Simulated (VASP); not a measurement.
# Energy of Mn along an even scaling of the cell

System: Mn (P6₃/mmc, 2 atoms in the cell).
Method: Kohn-Sham DFT of a periodic cell, PBE, VASP PAW PBE potentials, recommended, spin-polarised (VASP 6.6.1).

The 7 runs differ only in the geometry, by an even scaling of the cell at fixed fractional positions. The structure derives from a Materials Project entry.

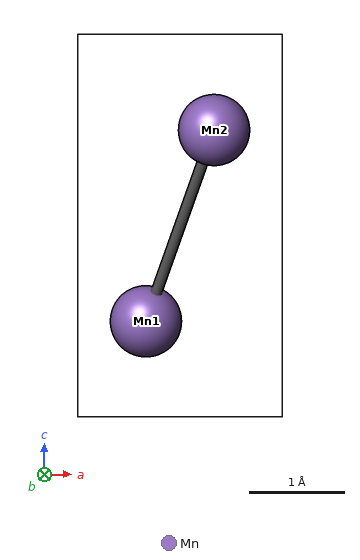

Figure 1. The structure of run 4 (ball-and-stick view of the cell of the calculation, along the b axis; atoms are numbered from 1 in the order of the input).

## INCAR of run 4
```
  PREC = Accurate
  ENCUT = 520
  EDIFF = 1E-7
  ISMEAR = -1
  SIGMA = 0.05
  LREAL = False
  LASPH = True
  NELM = 150
  ALGO = Normal
  ISIF = 2
  LWAVE = False
  LCHARG = True
  ISPIN = 2
  MAGMOM = 4 4
  LORBIT = 11
  LMAXMIX = 4
  GGA = PE
  LELF = True
  LVHAR = True
  NBANDS = 24
```

## KPOINTS of run 4
```
regular mesh
0
Gamma
  12 12 7
```

## POSCAR of run 4
```
Mn
1.0
    2.4836457705      0.0000000000      0.0000000000
   -1.2418228853      2.1509003313      0.0000000000
    0.0000000000      0.0000000000      4.0261950000
Mn
2
Direct
    0.3333333333      0.6666666667      0.2500000000
    0.6666666667      0.3333333333      0.7500000000
```

Command:
```bash
cat potpaw_PBE.64/Mn_pv/POTCAR > POTCAR
mpirun -np 1 vasp_std > vasp.out
```

Run 5 has the same physical settings and fractional positions; its lattice vectors (Å) are:
```
   2.500094    0.000000    0.000000
  -1.250047    2.165145    0.000000
   0.000000    0.000000    4.052859
```

## Results, with one run withheld

| run | volume per atom (Å³) | free energy per atom, from the lowest run given (meV) | pressure (GPa) |
| --- | --- | --- | --- |
| 1 | 10.109 | 32.60 | 18.35 |
| 2 | 10.324 | 12.81 | 11.09 |
| 3 | 10.539 | 2.27 | 4.58 |
| 4 | 10.754 | 0.00 | −1.25 |
| 5 | 10.969 | ? | ? |
| 6 | 11.184 | 16.93 | −11.15 |
| 7 | 11.399 | 34.67 | −15.33 |

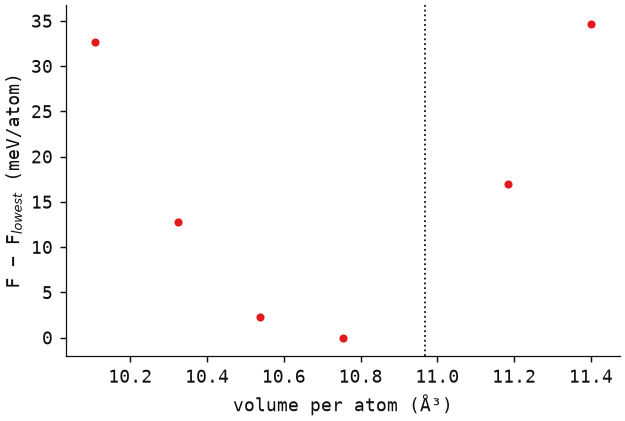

Figure 2. Free energy per atom of the runs given; the dotted line marks run 5.

What should run 5 give?

A cubic polynomial in V^(−2/3) (the Birch–Murnaghan form), fitted to the 6 runs given, misses them by under 0.01 meV per atom. With x = V^(−2/3) − 0.20591 Å⁻², it reads F = −0.16266 + 81.465 x + 4.9938e+05 x² + 5.8016e+05 x³ (meV per atom). At run 5 it gives 5.14 meV per atom, and the run itself gives 5.14. The slope of the fit gives a pressure −dF/dV of −6.40 GPa there, and the run prints −6.48 GPa. The two needn't agree exactly: the fit is approximate, and the printed stress carries an error of its own. The fit has its minimum at 10.709 Å³ per atom, where V d²F/dV² gives 281 GPa. Cell shape and fractional positions are held, so this is the stiffness under even scaling; the relaxed bulk modulus wasn't computed.

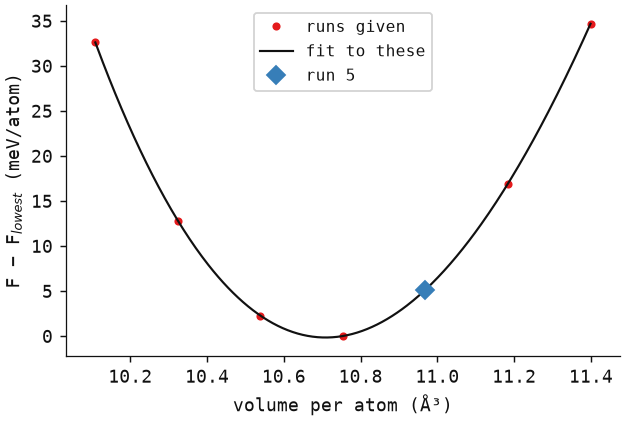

Figure 3. The fit and the withheld run.

## OSZICAR and lines of OUTCAR (run 5)
```
N       E                     dE             d eps       ncg     rms          rms(c)
DAV:   1     0.249761544833E+03    0.24976E+03   -0.15061E+04  7480   0.155E+03
DAV:   2    -0.772263279253E+01   -0.25748E+03   -0.24568E+03  7488   0.402E+02
DAV:   3    -0.176577931518E+02   -0.99352E+01   -0.98788E+01  8136   0.887E+01
DAV:   4    -0.177389254611E+02   -0.81132E-01   -0.81127E-01  8160   0.796E+00
DAV:   5    -0.177401624241E+02   -0.12370E-02   -0.12370E-02  8272   0.991E-01    0.250E+01
DAV:   6    -0.172970952088E+02    0.44307E+00   -0.61246E+00  7744   0.346E+01    0.606E+00
DAV:   7    -0.177218334023E+02   -0.42474E+00   -0.25076E-01  7888   0.475E+00    0.510E+00
DAV:   8    -0.178255216321E+02   -0.10369E+00   -0.19199E-02  7936   0.178E+00    0.249E+00
DAV:   9    -0.178846720618E+02   -0.59150E-01   -0.58310E-02  7952   0.255E+00    0.705E-01
DAV:  10    -0.178882911286E+02   -0.36191E-02   -0.96387E-03  7976   0.996E-01    0.197E-01
DAV:  11    -0.178883734290E+02   -0.82300E-04   -0.29061E-04  7848   0.163E-01    0.125E-01
DAV:  12    -0.178883803613E+02   -0.69323E-05   -0.25969E-05  8152   0.402E-02    0.300E-02
DAV:  13    -0.178883851230E+02   -0.47617E-05   -0.11489E-05  7688   0.274E-02    0.108E-02
DAV:  14    -0.178883840553E+02    0.10677E-05   -0.20017E-06  8104   0.144E-02    0.295E-03
DAV:  15    -0.178883842665E+02   -0.21125E-06   -0.27278E-07  6016   0.403E-03    0.153E-03
DAV:  16    -0.178883842350E+02    0.31542E-07   -0.18032E-08  3776   0.151E-03
   1 F= -.17888384E+02 E0= -.17876946E+02  d E =-.228759E-01  mag=     0.0001
[... from OUTCAR:]
  free energy    TOTEN  =       -17.88838423 eV
  energy without entropy =      -17.86550835  energy(sigma->0) =      -17.87694629
 E-fermi :  10.0706     XC(G=0): -13.8963     alpha+bet :-18.7845
  free  energy   TOTEN  =       -17.8883842350 eV
  energy  without entropy=      -17.8655083473  energy(sigma->0) =      -17.87694629
```

Wall time of the runs with 2 atoms in the input: PBE single point, 51 s; PBE equation of state (6 runs), 52 to 81 s each. They ran on one MPI rank of Intel Xeon Platinum 8488C (Sapphire Rapids). The times give a sense of scale, and aren't a controlled comparison. The hosts were shared with other jobs, which can slow a run.
